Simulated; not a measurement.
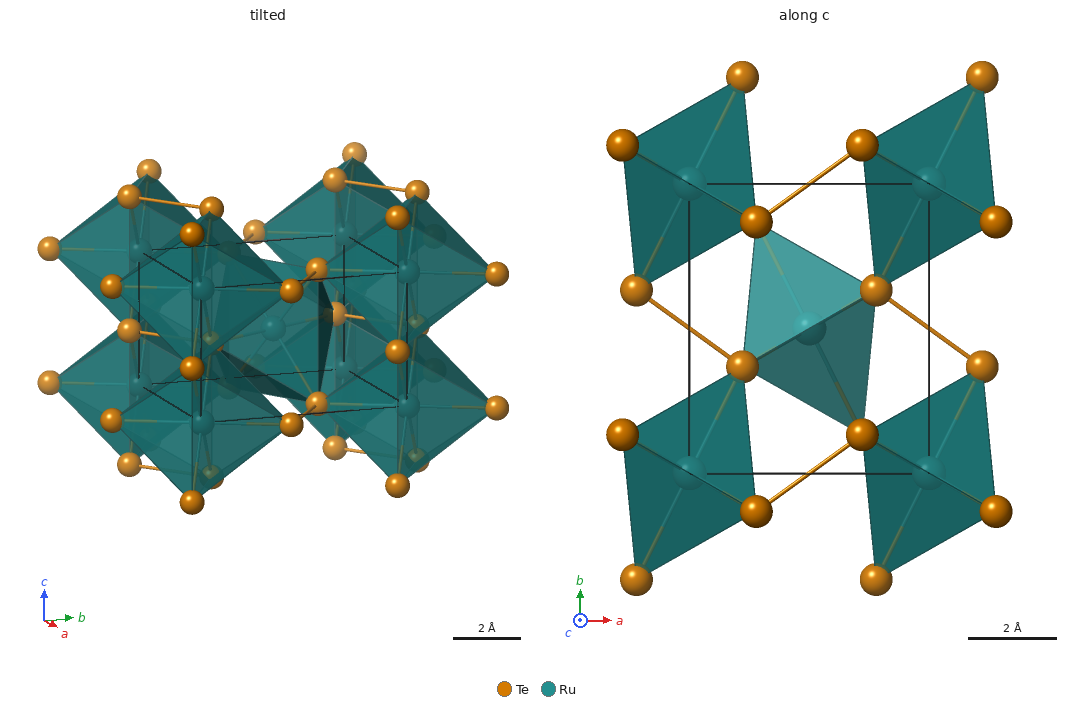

Polyhedral representation of a periodic structure, projected slightly off an axis and along the c axis. The frame is the conventional unit cell; atoms at its boundary are shown with their periodic copies. A few atoms beyond the faces are included.

Te2Ru, space group Pnnm (No. 58), a = 5.462 Å, b = 6.597 Å, c = 4.138 Å, α = 90.00°, β = 90.00°, γ = 90.00°. Starting structure: a structure listed in the Materials Project. The cell was then strained or its atoms displaced on purpose. It was the input of a calculation with the program.

This one geometry was computed with an electronic-structure code (DFT, plane waves, PAW) at three levels of theory: PBE, HSE06 and r2SCAN. It was relaxed with r2SCAN and then strained.

Q: Which level gives the highest pressure at this volume, and what does that say about its equilibrium volume?

A: Highest: PBE (-5.4 GPa), which points to the largest equilibrium volume. Lowest, with the smallest volume: HSE06 (-9.1 GPa). Levels within 0.5 GPa of each other can't be told apart.

Q: How does the band gap change with the level of theory?

A: PBE: a gap of 0.21 eV, indirect; r2SCAN: a gap of 0.47 eV, indirect; HSE06: a gap of 1.03 eV, indirect.

Q: Collect the results in a table.

A:
| level | cutoff (eV) | k-mesh of the run's cell | gap (eV) | pressure (GPa) |
| --- | --- | --- | --- | --- |
| PBE | 420 | 6×4×6 | 0.21 | -5.4 |
| HSE06 | 420 | 4×2×4 | 1.03 | -9.1 |
| r2SCAN | 500 | 6×4×6 | 0.47 | -6.9 |

Gaps are taken on the k-mesh, the band path or extra points of each run.

Wall times with 6 atoms in the input: PBE single point, 9.6 s; r2SCAN single point, 21 s; HSE06 single point, 2.4 min. They ran on 4 threads of Arm Neoverse V1. Launch command: `dft run input.yaml --threads 4 --pin off --max-ram 4608MiB --backend cpu --events-out ev --progress --plain --runs-dir out`. Each time covers all that its run computed. The hosts were shared, so the times are rough. The program was a development build.
